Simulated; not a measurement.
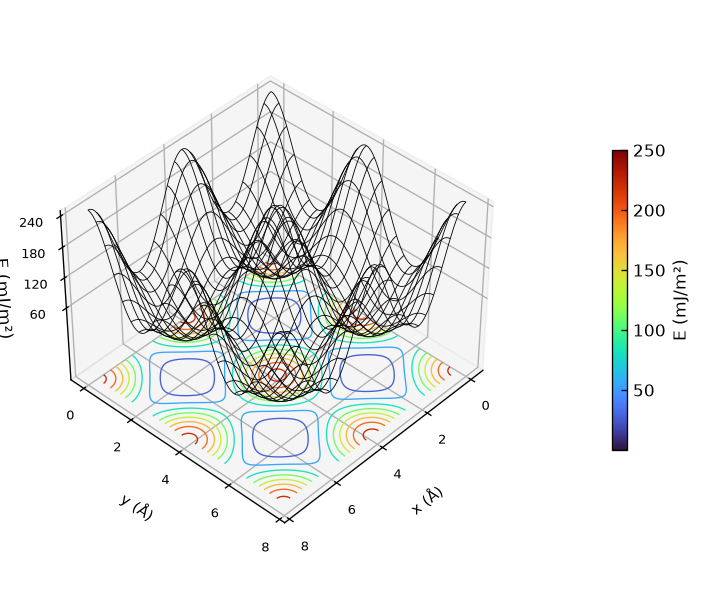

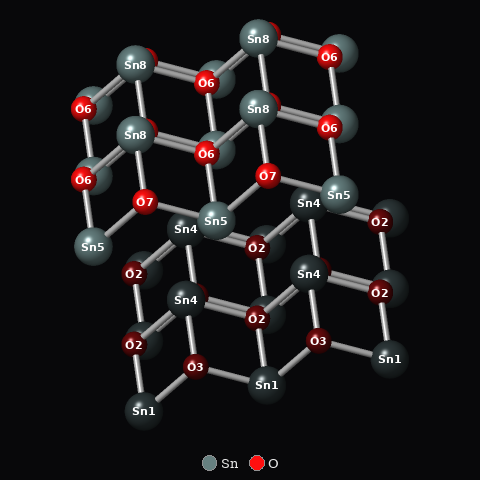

Energy landscape of a bilayer of two SnO sheets, the upper one turned by 180 degrees about the normal (8 atoms in the cell). The upper layer of a bilayer is slid over the lower one; relaxed at each slide: nothing; the origin of the map has Sn5 above Sn4; the distance between the facing planes is held at 3.80 Å. Places are given modulo a cell vector. The map is drawn in real space over the plane of the slide. The grid has 8 × 8 points; 15 points were computed and 49 follow by symmetry. All energies are given in mJ/m² relative to the lowest grid point. At a held distance the lowest stacking need not be the one that binds best once the distance relaxes. All numbers below come from an electronic-structure code, DFT PBE+D3(BJ), scalar-relativistic, plane waves, PAW. Settings: cutoff 420 eV, k-mesh 7×7×1, gaussian smearing 0.05 eV, no spin polarisation.

In the figure: a relief with its contours projected below, the highest walls cut off. Between grid points the surface is interpolated. The second picture is the structure at the lowest point; the lower layer is drawn fainter.

Q: Summarise what can be read from the map.

A: The lowest grid point is at (4/8, 4/8) of the cell vectors. It is the only kind of minimum in the scanned range. The highest grid point, (0/8, 0/8) of the cell vectors, lies 250 mJ/m² above the lowest. On the interpolated surface the easiest way out of the lowest well to its copy in the next cell or period passes a barrier of about 70 mJ/m². Facing atoms of the upper layer at the lowest point: Sn above Sn of a deeper plane, the O behind them above O; at the highest: Sn above Sn, the O behind them above O.

Each point was launched as `dft run input.yaml --threads 1 --pin off --max-ram 3072MiB --backend cpu --events-out ev --progress --plain --runs-dir out`. The whole map (15 points run) took 3.8 min on 1 thread of Intel(R) Xeon(R) 6975P-C (Granite Rapids), on a shared host.

PAW datasets: the set soft_1.
